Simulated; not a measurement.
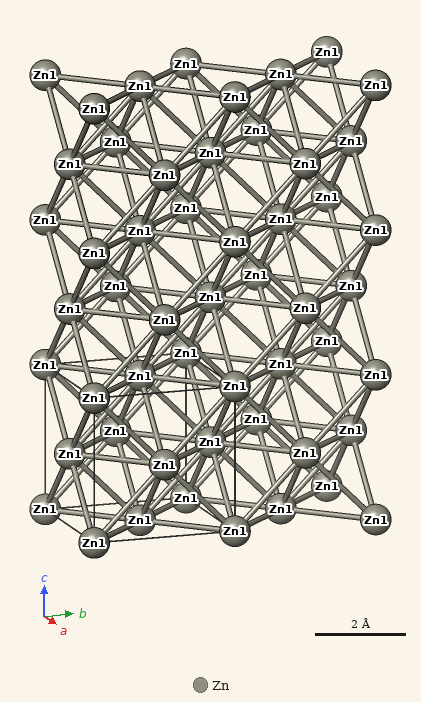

**Figure 1.** The structure as given in the input (ball-and-stick view of the cell 4 times as large as that of the calculation, set on its symmetry axes, repeated 1 × 2 × 3, seen slightly off an axis; atoms are numbered from 1 in the order of the input). Near neighbours in the crystal (not all of them lie inside the picture): Zn has 12 Zn at 2.36 Å.

# Zn: one change and its effect

System: Zn (1 atom in the cell).
Method of the first run: DFT PBE, scalar-relativistic, plane waves, PAW, no spin polarisation.

The structure was made by swapping elements on the sites of another compound; it need not be a known phase. Text and figures count atoms from 1; the logs count them from 0 in places.

### The input, the first run
```yaml
crystal:
  lattice:
    - [0.0, 1.6717173136, 1.6717173136]
    - [1.6717173136, 0.0, 1.6717173136]
    - [1.6717173136, 1.6717173136, 0.0]
  atoms:
    - { symbol: Zn, position: [0.0, 0.0, 0.0] }
basis:
  ecutwfc: 420
kpoints:
  mp_grid: { grid: [22, 22, 22] }
hamiltonian:
  xc: pbe
scf:
  occupations: { method: gaussian, width: 0.1 }
output:
  forces: true
  stress: true
  eigenvalues: true
```

Hardware: 1 thread of an x86-64 CPU, shared host.

### Output, shortened to warnings, some set-up lines, iterations and results (the first run)
```
Basis set: ecut = 420 eV, 169 PW (Γ), exchange–correlation on 32×32×32 points (8 copies of the dense FFT grid, shifted against one another)
Symmetry: 48 space group operations
k-points: 328 of 10648
Initial density: superposition of atomic densities (neutral atoms: chi_scale 0, normalization atom), corrected by the library's trained network
[...]
SCF iter   1: F=—  HF=-3317.709770 eV  |F-HF|=—  |Δ(HF+E_count)|=         —  Δρ=5.32e-3  dr2=7.90e-4  ethr=1.77e-3  ⟨swp⟩=5.1  Hψ=22289  notcnv=0
SCF iter   2: F=—  HF=-3317.710189 eV  |F-HF|=—  |Δ(HF+E_count)|=   4.19e-4  Δρ=1.28e-3  dr2=9.08e-5  ethr=6.58e-6  ⟨swp⟩=2.4  Hψ=8134  notcnv=0
SCF iter   3: F=—  HF=-3317.710165 eV  |F-HF|=—  |Δ(HF+E_count)|=   2.42e-5  Δρ=1.29e-3  dr2=3.98e-5  ethr=7.57e-7  ⟨swp⟩=2.0  Hψ=5249  notcnv=0
SCF iter   4: F=—  HF=-3317.710166 eV  |F-HF|=—  |Δ(HF+E_count)|=   1.15e-6  Δρ=5.16e-4  dr2=6.36e-6  ethr=3.32e-7  ⟨swp⟩=1.3  Hψ=3731  notcnv=0
SCF iter   5: F=—  HF=-3317.710168 eV  |F-HF|=—  |Δ(HF+E_count)|=   2.68e-6  Δρ=1.05e-4  dr2=2.66e-7  ethr=5.30e-8  ⟨swp⟩=2.0  Hψ=4917  notcnv=0
SCF iter   6: F=-3317.710169 eV  HF=-3317.710169 eV  |F-HF|=6.05e-10  |Δ(HF+E_count)|=   1.33e-7  Δρ=1.08e-5  dr2=2.91e-9  ethr=8.33e-10  ⟨swp⟩=5.8  Hψ=15454  notcnv=0
SCF 1 converged in 6 iterations: F = -3317.710169 eV  dr2 = 2.91e-9
SCF converged after 6 iterations
Free energy (F): -3317.710169 eV
Harris-Foulkes:  -3317.710169 eV  (|F-HF|=6.05e-10)
Internal energy: -3317.709174 eV  (E = F + TS)
E sigma→0 (E₀):  -3317.709671 eV
Entropy (-TS):   -0.000995 eV (-0.995 meV/atom)
Fermi energy:    20.917044 eV
--- Per-component energies (eV) ---
  E_band       = 140.621595
  E_kinetic    = 138.404716
  E_local      = -1196.051355  (includes V_loc(G=0)·N_el)
  E_nonlocal   = 608.158647
  E_hartree    = 516.247882
  E_xc         = -142.462653
  E_vxc        = -58.965684  (∫ρ·V_xc dr)
  E_paw        = -1820.274016  (= ΣΔE_a)
  E_vpaw       = -383.418074  (= ΣTr[D̂ρ^β])
  E_aug_tail   = -0.000405  (compensation charges beyond the density's cutoff)
  E_ewald      = -1421.731990
  E_smearing   = -0.000995  (= −TS)
  E_closure    = 0.000000  (closes the sum)
  Σ components = -3317.710169   (vs F -3317.710169, Δ=0.00e0)
--- Forces (eV/Å), atoms counted from 1 ---
  atom   1  Zn    -0.00000000    -0.00000000    -0.00000000
  max |Σ_I F_I| component: 2.38e-31 eV/Å
--- Stress (GPa, compression-positive) ---
      116.136593       0.000000       0.000000
        0.000000     116.136593       0.000000
       -0.000000       0.000000     116.136593
  P = ⅓ Tr σ = 116.1366 GPa (1161.366 kbar)
```

The second run used a changed input.

### The two runs side by side

```csv
quantity,the first run,the second run
outcome,converged,converged
free energy per atom (eV),−3317.7102,−3317.7076
"energy per atom, smearing taken to zero (eV)",−3317.7097,−3317.7070
gap on the mesh (eV),0.00,0.00
pressure (GPa),116.14,117.63
largest force (eV/Å),0.000,0.000
SCF iterations,6,6
irreducible k-points,328,47
plane waves at Γ,169,169
```

Which change of the input explains these differences?

The change (lines with − go, lines with + come):
```diff
-  mp_grid: { grid: [22, 22, 22] }
+  mp_grid: { grid: [10, 10, 10] }
```

The free energy of the second run is 2.5 meV per atom higher, which measures how much it depends on this numerical setting. The pressure goes from 116.14 to 117.63 GPa. The number of SCF iterations is the same. The irreducible k-points go from 328 to 47.

### Output, shortened to warnings, some set-up lines, iterations and results (the second run)
```
Basis set: ecut = 420 eV, 169 PW (Γ), exchange–correlation on 32×32×32 points (8 copies of the dense FFT grid, shifted against one another)
Symmetry: 48 space group operations
k-points: 47 of 1000
Initial density: superposition of atomic densities (neutral atoms: chi_scale 0, normalization atom), corrected by the library's trained network
[...]
SCF iter   1: F=—  HF=-3317.707431 eV  |F-HF|=—  |Δ(HF+E_count)|=         —  Δρ=5.71e-3  dr2=1.10e-3  ethr=1.77e-3  ⟨swp⟩=5.0  Hψ=3152  notcnv=0
SCF iter   2: F=—  HF=-3317.707693 eV  |F-HF|=—  |Δ(HF+E_count)|=   2.62e-4  Δρ=1.46e-3  dr2=1.26e-4  ethr=9.20e-6  ⟨swp⟩=2.3  Hψ=1154  notcnv=0
SCF iter   3: F=—  HF=-3317.707610 eV  |F-HF|=—  |Δ(HF+E_count)|=   8.27e-5  Δρ=1.09e-3  dr2=2.88e-5  ethr=1.05e-6  ⟨swp⟩=2.2  Hψ=763  notcnv=0
SCF iter   4: F=—  HF=-3317.707621 eV  |F-HF|=—  |Δ(HF+E_count)|=   1.06e-5  Δρ=1.42e-4  dr2=4.76e-7  ethr=2.40e-7  ⟨swp⟩=2.1  Hψ=748  notcnv=0
SCF iter   5: F=-3317.707621 eV  HF=-3317.707621 eV  |F-HF|=2.46e-10  |Δ(HF+E_count)|=   4.73e-7  Δρ=1.04e-5  dr2=3.67e-9  ethr=3.96e-9  ⟨swp⟩=1.5  Hψ=551  notcnv=0
SCF iter   6: F=-3317.707621 eV  HF=-3317.707621 eV  |F-HF|=2.73e-12  |Δ(HF+E_count)|=   3.24e-9  Δρ=2.91e-7  dr2=2.78e-12  ethr=3.06e-11  ⟨swp⟩=3.2  Hψ=2013  notcnv=0
SCF 1 converged in 6 iterations: F = -3317.707621 eV  dr2 = 2.78e-12
SCF converged after 6 iterations
Free energy (F): -3317.707621 eV
Harris-Foulkes:  -3317.707621 eV  (|F-HF|=2.73e-12)
Internal energy: -3317.706379 eV  (E = F + TS)
E sigma→0 (E₀):  -3317.707000 eV
Entropy (-TS):   -0.001242 eV (-1.242 meV/atom)
Fermi energy:    21.053702 eV
--- Per-component energies (eV) ---
  E_band       = 140.782194
  E_kinetic    = 138.432686
  E_local      = -1196.240561  (includes V_loc(G=0)·N_el)
  E_nonlocal   = 608.188826
  E_hartree    = 516.372321
  E_xc         = -142.488367
  E_vxc        = -58.990131  (∫ρ·V_xc dr)
  E_paw        = -1820.238888  (= ΣΔE_a)
  E_vpaw       = -383.352874  (= ΣTr[D̂ρ^β])
  E_aug_tail   = -0.000405  (compensation charges beyond the density's cutoff)
  E_ewald      = -1421.731990
  E_smearing   = -0.001242  (= −TS)
  E_closure    = -0.000000  (closes the sum)
  Σ components = -3317.707621   (vs F -3317.707621, Δ=0.00e0)
--- Forces (eV/Å), atoms counted from 1 ---
  atom   1  Zn     0.00000000     0.00000000    -0.00000000
  max |Σ_I F_I| component: 1.36e-31 eV/Å
--- Stress (GPa, compression-positive) ---
      117.626316      -0.000000      -0.000000
       -0.000000     117.626316      -0.000000
       -0.000000       0.000000     117.626316
  P = ⅓ Tr σ = 117.6263 GPa (1176.263 kbar)
```

For the first run: The cell is under a pressure of 116 GPa at this level, so it is not at its volume of zero pressure. For the second run: The cell is under a pressure of 118 GPa at this level, so it is not at its volume of zero pressure.

Run times: of two timed runs behind this (PBE single point), the shorter took 0.39 s of wall time and the longer 2.4 s, on one thread (processor not recorded). The program was a development build.
